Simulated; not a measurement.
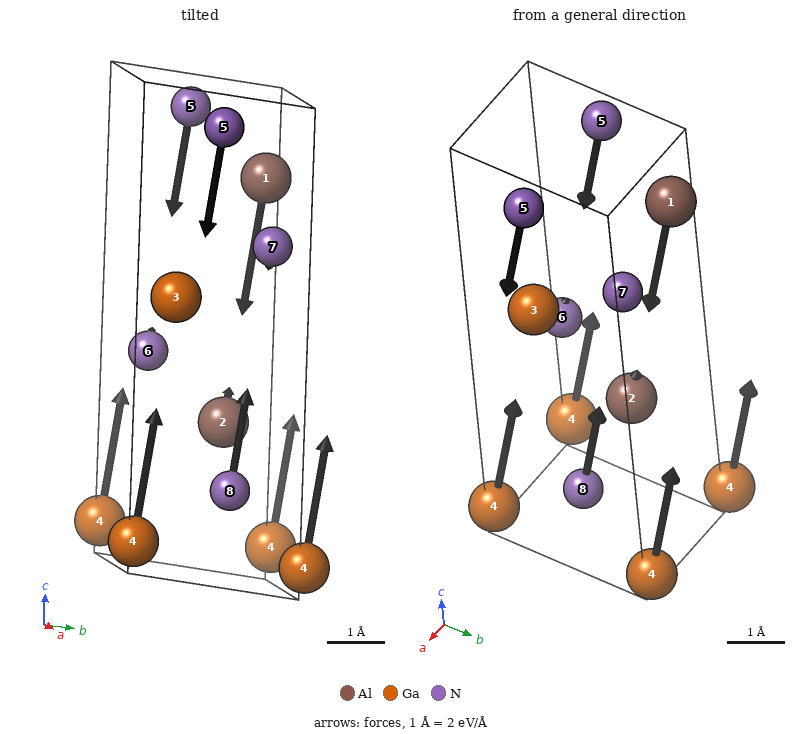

We look at a spheres-only model of the crystal slightly off an axis and from a general direction. Lines trace the edges of the simulation cell. The arrows are the computed forces on the atoms.

System: AlGaN$_{2}$. Level of theory and settings: DFT LDA, scalar-relativistic, plane waves, PAW, plane waves to 420 eV, a 7×7×3 grid in reciprocal space, Gaussian smearing of 0.05 eV, no spin polarisation.

Has this structure been optimised to equilibrium?

Answer. No. The atoms still feel forces of up to about 4.1 eV/Å, far above a usual threshold of 0.01 to 0.03 eV/Å.

The model was built from a structure listed in the Materials Project. The cell was then strained or its atoms displaced on purpose. It went into a calculation with the program.

Run time: the LDA single point behind this (8 atoms in its input) took 6.3 s (wall time) on 2 threads of Intel Xeon 6975P-C (Granite Rapids), with a peak memory of 0.47 GiB. The host was shared with other jobs. The program was a development build.
